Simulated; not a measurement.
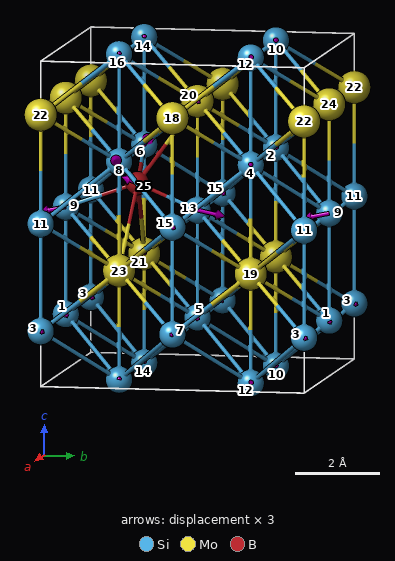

This is a relaxation of a defect cell of composition Si$_{16}$BMo$_{8}$. The starting structure is drawn; purple arrows show the displacements, magnified 3 times.

Style: ball-and-stick. Shown: the cell of the calculation (origin shifted), slightly off an axis.

Case: B interstitial, charge +0, atoms relaxed.

Theory: DFT PBE, scalar-relativistic, plane waves, PAW. (plane-wave cutoff 420 eV; k-point mesh 4 × 4 × 3; occupations gaussian; smearing width 0.1 eV; mesh shifted by (0.5, 0.5, 0); no spin polarisation; atoms relaxed in a fixed cell; force threshold 0.02 eV/Å; at most 60 steps)

**Describe the change and its energy.**

The atom that moves furthest is a Si atom (0.24 Å roughly along +b). By element the largest moves are Si 0.24 Å, B 0.15 Å, Mo 0.03 Å. The lattice vectors keep their values. Among the contacts that change: Si–Si 3.217 → 2.761 Å, B–Si 1.590 → 1.971 Å, Si–Si 2.640 → 2.965 Å, B–Si 1.774 → 1.971 Å. The energy falls by 3.549 eV per cell of the calculation in 4 geometry steps. Largest force component: 13 eV/Å at the start, 0.018 eV/Å at the end.

Limits of the set-up: the periodic images lie only 6.4 Å apart, so the values are limited by the cell's size.

Cost: the PBE relaxation behind this (25 atoms in its input) took 73 s of wall time on 4 threads of Intel Xeon 6975P-C (Granite Rapids), with a peak memory of 1.5 GiB. Launch command: `dft run input.yaml --threads 4 --pin off --max-ram 10240MiB --backend cpu --events-out ev --progress --plain --runs-dir out`. The host was shared with other jobs. The program was a development build.
